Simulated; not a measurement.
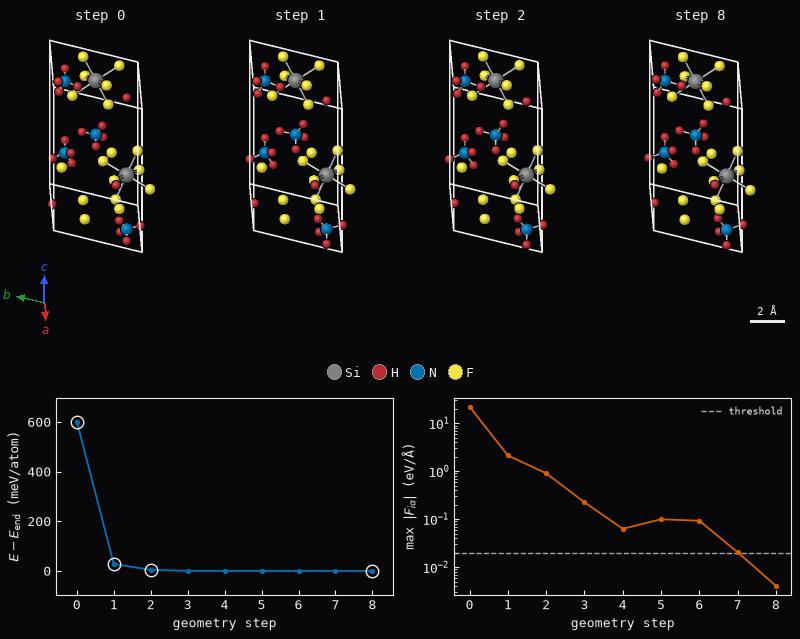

Frames of a relaxation of a crystal of SiH$_{8}$N$_{2}$F$_{6}$ (set up in P6_3mc), marked on the history of the run. Style: ball-and-stick. Shown: the cell of the calculation (origin shifted), from a free direction.

Computed with DFT, PBE, plane-wave PAW, default files, scalar-relativistic.

The input:
```yaml
crystal:
  lattice:
    - [5.8955, 0.0, 0.0]
    - [-2.94775, 5.105652768, 0.0]
    - [0.0, 0.0, 9.599]
  atoms:
    - { symbol: Si, position: [0.3333333333, 0.6666666667, 0.25] }
    - { symbol: Si, position: [0.6666666667, 0.3333333333, 0.75] }
    - { symbol: H, position: [0.586, 0.172, 0.394] }
    - { symbol: H, position: [0.414, 0.586, 0.894] }
    - { symbol: H, position: [0.828, 0.414, 0.394] }
    - { symbol: H, position: [0.414, 0.828, 0.894] }
    - { symbol: H, position: [0.586, 0.414, 0.394] }
    - { symbol: H, position: [0.172, 0.586, 0.894] }
    - { symbol: H, position: [0.854, 0.927, 0.549] }
    - { symbol: H, position: [0.927, 0.854, 0.049] }
    - { symbol: H, position: [0.073, 0.927, 0.549] }
    - { symbol: H, position: [0.146, 0.073, 0.049] }
    - { symbol: H, position: [0.073, 0.146, 0.549] }
    - { symbol: H, position: [0.927, 0.073, 0.049] }
    - { symbol: H, position: [0.6666666667, 0.3333333333, 0.291] }
    - { symbol: H, position: [0.3333333333, 0.6666666667, 0.791] }
    - { symbol: H, position: [0.0, 0.0, 0.675] }
    - { symbol: H, position: [0.0, 0.0, 0.175] }
    - { symbol: "N", position: [0.6666666667, 0.3333333333, 0.3731] }
    - { symbol: "N", position: [0.3333333333, 0.6666666667, 0.8731] }
    - { symbol: "N", position: [0.0, 0.0, 0.5855] }
    - { symbol: "N", position: [0.0, 0.0, 0.0855] }
    - { symbol: F, position: [0.06201, 0.531005, 0.14734] }
    - { symbol: F, position: [0.531005, 0.06201, 0.64734] }
    - { symbol: F, position: [0.468995, 0.531005, 0.14734] }
    - { symbol: F, position: [0.93799, 0.468995, 0.64734] }
    - { symbol: F, position: [0.468995, 0.93799, 0.14734] }
    - { symbol: F, position: [0.531005, 0.468995, 0.64734] }
    - { symbol: F, position: [0.19679, 0.39358, 0.35039] }
    - { symbol: F, position: [0.80321, 0.19679, 0.85039] }
    - { symbol: F, position: [0.60642, 0.80321, 0.35039] }
    - { symbol: F, position: [0.80321, 0.60642, 0.85039] }
    - { symbol: F, position: [0.19679, 0.80321, 0.35039] }
    - { symbol: F, position: [0.39358, 0.19679, 0.85039] }
kpoints:
  mp_grid: { grid: [4, 4, 3] }
scf:
  occupations: { method: fermi_dirac, width: 0.02 }
hamiltonian:
  xc: pbe
  pseudopotentials: { kind: paw }
output:
  forces: true
  stress: true
  populations: true
  efg:
    quadrupole_moments_barn: { H: 0.00285783, "N": 0.02044 }
    contact_densities: true
relax:
  f_tol: 0.02
  max_steps: 60
```

Run as
```bash
dft run input.yaml --threads 1 --pin off --max-ram 3072MiB --backend cpu --events-out ev --progress --plain --runs-dir out
```

### Describe the path.

The largest moves, 0.29 Å, are those of H15 and H16. H16 goes along −c. By element the largest moves are H 0.29 Å, F 0.07 Å, Si 0.06 Å, N 0.05 Å. The cell stays as it was. Among the contacts that change: H15–N19 0.788 → 1.027 Å, H10–N22 0.824 → 1.030 Å, H3–N19 0.848 → 1.029 Å, H17–N21 0.859 → 1.028 Å. Bond angles that change, for instance: H9–N21–H11 103.2° → 109.9°, H9–N21–H17 115.2° → 109.0°, H4–N20–H16 103.7° → 109.1°. The space group stays P6_3mc (No. 186). Over 8 geometry steps the energy falls by 602 meV per atom. Largest force component: 22 eV/Å at the start, 0.0041 eV/Å at the end. From step 0 to 1: H atoms move most (0.20 Å), energy −574 meV per atom. From step 1 to 2: H atoms move most (0.06 Å), energy −23.5 meV per atom. From step 2 to 8: H atoms move most (0.09 Å), energy −4.5 meV per atom.

Timing: the run behind this (34 atoms in its input) took 86 s of wall time on one thread of Intel Xeon Platinum 8488C (Sapphire Rapids). The host was shared, and the program was a development build.
